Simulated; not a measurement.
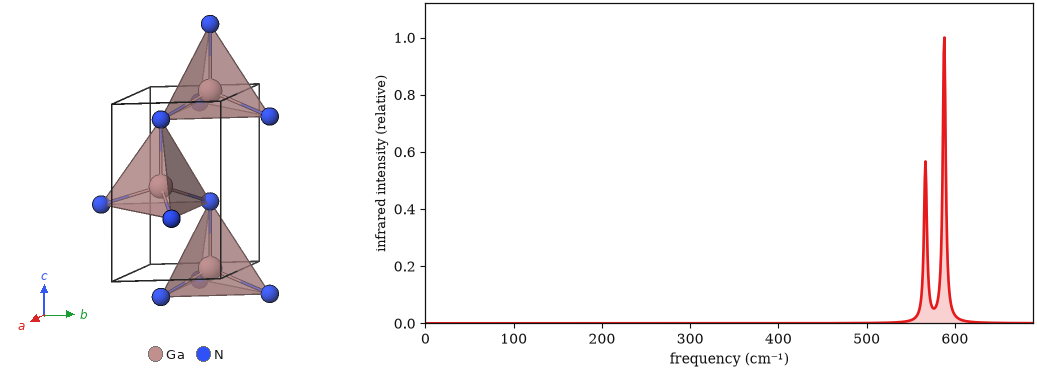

The picture above shows the infrared spectrum of the zone-centre phonons for GaN, space group P6_3mc (No. 186). Lines are broadened by Lorentzians of 4 cm⁻¹ full width; the spectrum is scaled to its strongest line. These are zero-field (TO) frequencies; inactive modes don't show. The conventional cell is drawn beside the plot.

Starting cell:
```xyz
4
Lattice="3.1276 0.0000 0.0000 -1.5638 2.7086 0.0000 0.0000 0.0000 5.0970" Properties=species:S:1:pos:R:3 pbc="T T T"
Ga    0.0000    1.8057   -0.0036
Ga    1.5638    0.9029    2.5449
N     0.0000    1.8057    1.9150
N     1.5638    0.9029    4.4634
```

How it was computed, with an electronic-structure code: infrared-active and silent optical phonons at the zone centre of an insulator with atoms at rest in the given cell, intensity summed over the level, zero macroscopic field, imaginary frequencies are negative; PAW. Level: PBEsol, no spin polarisation.

```
    setting    value
wave cutoff   420 eV
     k mesh  12×12×6
occupations    fixed
   pressure   11 GPa
```

Q: Which are the strongest infrared lines?

A: The strongest infrared line is at 587.9 cm⁻¹, followed by 566.6 (55 % of it).

Keep in mind: response not fully shown to be converged on the k mesh.

Time and hardware: the PBEsol phonon run behind this needed 93 s on one thread of AMD EPYC 9R45 (Zen 5), with a peak memory of 1.4 GiB. Launch command: `dft run input.yaml --threads 1 --pin off --max-ram 3072MiB --backend cpu --events-out ev --progress --plain --runs-dir out`. The host was shared, so the time is rough. The program was a development build.
